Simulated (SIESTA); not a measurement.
# Energy of GaCuSe2 along an even scaling of the cell

System: GaCuSe2 (I-42d, 8 atoms in the cell).
Method: Kohn-Sham DFT of a periodic cell, LDA, PseudoDojo 0.4 standard, converted to PSML, no spin polarisation (SIESTA 5.4.2).

The 7 runs differ only in the geometry, by an even scaling of the cell at fixed fractional positions. The structure derives from an entry of the Crystallography Open Database.

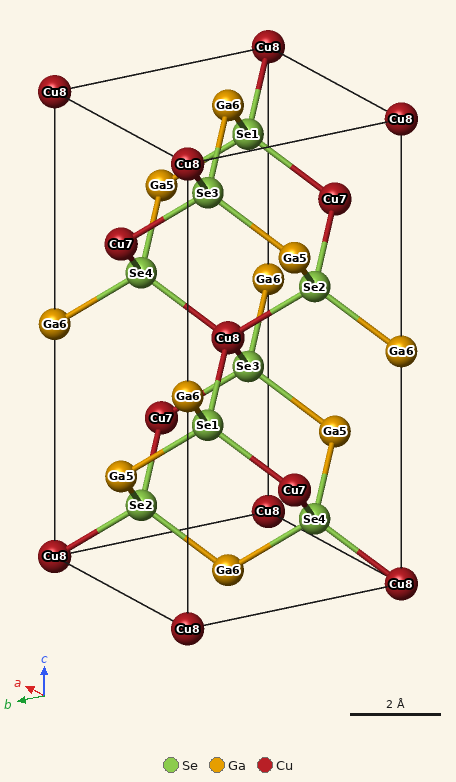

Figure 1. The structure of run 4 (ball-and-stick view of the cell 2 times as large as that of the calculation, set on its symmetry axes, seen at an oblique angle; atoms are numbered from 1 in the order of the input). An atom can appear more than once, as a periodic image.

**Input of run 4**
```
SystemName                      GaCuSe2
SystemLabel                     GaCuSe2
NumberOfSpecies                 3
NumberOfAtoms                   8
%block ChemicalSpeciesLabel
  1  34 Se
  2  31 Ga
  3  29 Cu
%endblock ChemicalSpeciesLabel

LatticeConstant                 1.0 Ang
%block LatticeVectors
    -2.8095500000     2.8095500000     5.5130000000
     2.8095500000    -2.8095500000     5.5130000000
     2.8095500000     2.8095500000    -5.5130000000
%endblock LatticeVectors
AtomicCoordinatesFormat         Fractional
%block AtomicCoordinatesAndAtomicSpecies
     0.1256200000     0.6250000000     0.0006200000  1  Se
     0.8750000000     0.8743800000     0.4993800000  1  Se
     0.6243800000     0.1250000000     0.9993800000  1  Se
     0.3750000000     0.3756200000     0.5006200000  1  Se
     0.2500000000     0.7500000000     0.5000000000  2  Ga
     0.5000000000     0.5000000000     0.0000000000  2  Ga
     0.7500000000     0.2500000000     0.5000000000  3  Cu
     0.0000000000     0.0000000000     0.0000000000  3  Cu
%endblock AtomicCoordinatesAndAtomicSpecies

%block kgrid.MonkhorstPack
    5   0   0  0.0
    0   5   0  0.0
    0   0   5  0.0
%endblock kgrid.MonkhorstPack
XC.Functional                   LDA
XC.Authors                      PW92
PAO.BasisSize                   DZP
PAO.EnergyShift                 0.003 Ry
Mesh.Cutoff                     800 Ry
OccupationFunction              FD
ElectronicTemperature           0.05 eV
MaxSCFIterations                120
SCF.MustConverge                false
SCF.Mixer.Method                Pulay
SCF.Mixer.Weight                0.25
SCF.Mixer.History               8
SCF.DM.Tolerance                5.0e-05
SCF.H.Tolerance                 1.0e-03 eV
WriteForces                     true
Charge.Mulliken                 end
%block PAO.Basis
  Se 4
  n=4 0 2
    5.129 0.000
  n=4 1 2
    6.695 0.000
  n=3 2 2
    2.657 0.000
  n=4 2 1
    6.695
  Ga 4
  n=4 0 2
    6.549 0.000
  n=4 1 2
    9.260 0.000
  n=3 2 2
    3.582 0.000
  n=4 2 1
    9.260
  Cu 5
  n=3 0 2
    2.379 0.000
  n=4 0 2
    7.181 0.000
  n=3 1 2
    2.662 0.000
  n=4 1 1
    7.181
  n=3 2 2
    4.908 0.000
%endblock PAO.Basis
```

Command:
```bash
siesta GaCuSe2.fdf > GaCuSe2.out 2>&1
```

Run 2 differs from it as follows:
```diff
-    -2.8095500000     2.8095500000     5.5130000000
-     2.8095500000    -2.8095500000     5.5130000000
-     2.8095500000     2.8095500000    -5.5130000000
+    -2.7715784534     2.7715784534     5.4384908663
+     2.7715784534    -2.7715784534     5.4384908663
+     2.7715784534     2.7715784534    -5.4384908663
```

**Results, with one run withheld**

```tsv
run	volume per atom (Å³)	free energy per atom, from the lowest run given (meV)	pressure (GPa)	gap on the mesh (eV)
1	20.453	7.33	3.20	0.61
2	20.888	?	?	?
3	21.323	0.00	−0.34	0.38
4	21.759	2.94	−1.78	0.28
5	22.194	9.58	−3.06	0.18
6	22.629	19.46	−4.19	0.08
7	23.064	32.23	−5.18	0.00
```

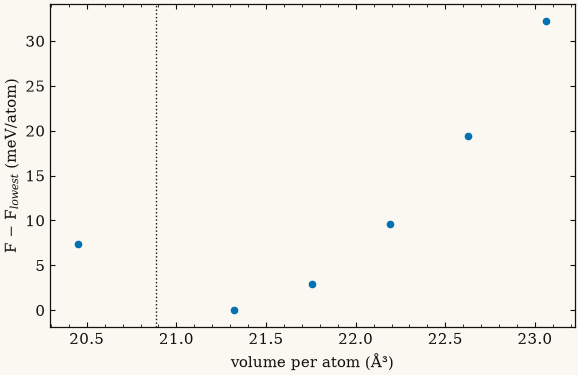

Figure 2. Free energy per atom of the runs given; the dotted line marks run 2.

Fit the runs given and predict run 2.

A cubic polynomial in V^(−2/3) (the Birch–Murnaghan form), fitted to the 6 runs given, misses them by at most 0.01 meV per atom. With x = V^(−2/3) − 0.12785 Å⁻², it reads F = 4.3662 − 3441.1 x + 6.5548e+05 x² + 3.0927e+06 x³ (meV per atom). At run 2 it gives 1.28 meV per atom, and the run itself gives 1.27. The slope of the fit gives a pressure −dF/dV of 1.31 GPa there, and the run prints 1.32 GPa. The fit has its minimum at 21.230 Å³ per atom, where V d²F/dV² gives 77.5 GPa. Cell shape and fractional positions are held, so this is the stiffness under even scaling; the relaxed bulk modulus wasn't computed. The gap on the mesh goes, without turning, from 0.61 eV in run 1 to 0.00 eV in run 7; run 2 has 0.49 eV. These are gaps of this functional on this mesh, which can miss the band edges; they aren't the measured gap.

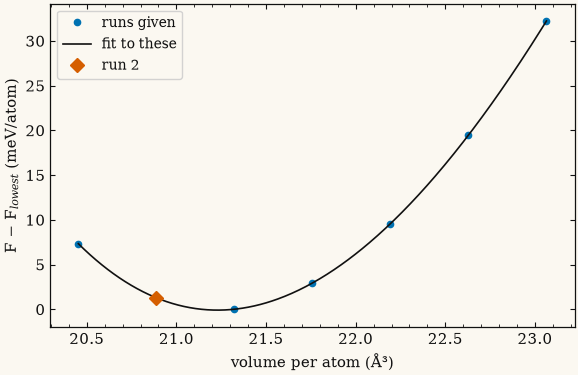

Figure 3. The fit and the withheld run.

**Some lines of the output (run 2)**
```
[...]
outcell: Cell volume (Ang**3)        :    167.1063
stepf: Fermi-Dirac step function
siesta: Etot    =    -27497.538139
siesta: FreeEng =    -27497.623419
        iscf     Eharris(eV)        E_KS(eV)     FreeEng(eV)     dDmax    Ef(eV) dHmax(eV)
siesta: E_KS(eV) =           -27656.4914
siesta: E_KS - E_eggbox =    -27656.4914
siesta: Etot    =    -27656.491377
siesta: FreeEng =    -27656.491465
siesta:         Fermi =      -4.102035
siesta: Cell volume =        167.106271 Ang**3
    Orbital volume contribution        =           7.834848 eV
```

Notes: Points of doubt noted for this run: mulliken charges of long orbitals. With a small basis of atomic orbitals these values can differ much from converged plane-wave results.

Time and hardware: 7 timed runs behind this (LDA single point; inputs of 8 atoms) took 3.3 to 3.7 min of wall time each (median 3.4 min), on one thread of Arm Neoverse V2. The hosts were shared with other jobs, which can slow a run.
